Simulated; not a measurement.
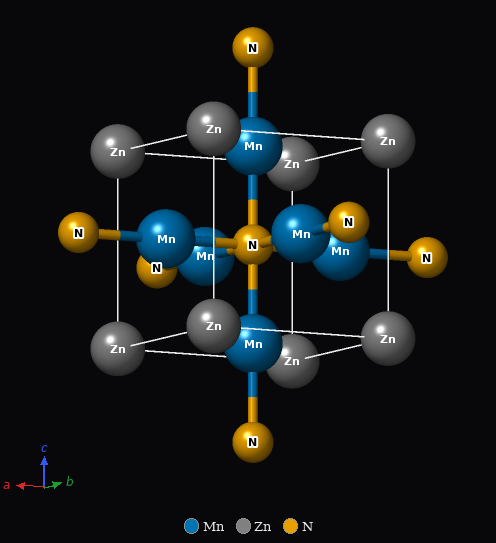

Shown here is a ball-and-stick view of the crystal, taken from a general direction. Atoms at the boundary of the conventional unit cell (the box) are drawn once for each face, edge or corner they touch. The bonded neighbours beyond the faces are included. Cell: a = 3.902 Å, b = 3.902 Å, c = 3.902 Å, α = 90.00°, β = 90.00°, γ = 90.00°.

The solid is Mn₃ZnN. Space group: Pm-3m (No. 221). Lattice: primitive cubic. In terms of structure types, this is cubic antiperovskite. With Z = 1, the cell contains 3 Mn, 1 Zn, 1 N. Around each Mn lie two N in a linear arrangement at about 2.0 Å. Each N is bonded to six Mn in an octahedral arrangement at about 2.0 Å. Not all metal-metal contacts are counted. The bonds build a three-dimensional framework; Zn atoms get no bond from the drawing's distance rule.

It goes back to a structure as deposited in the Crystallography Open Database. Earlier steps of the study, as a rule a relaxation of our own, may have changed the cell and positions, so they can lie some per cent off the listed ones. It was run through an electronic-structure code as a DFT input.

At this level of theory the run's own cell isn't at rest (stretched, at -16 GPa), so its distances can differ from those at equilibrium, the more so the softer the solid.

Run time: a run of the PBEsol single point behind this (5 atoms in its input) took 43 s of wall time on one thread of Arm Neoverse V1, with a peak memory of 0.53 GiB. The command was `dft run input.yaml --threads 1 --pin off --max-ram 2560MiB --backend cpu --events-out ev --progress --plain --runs-dir out`. The host was shared, and the program was a development build.
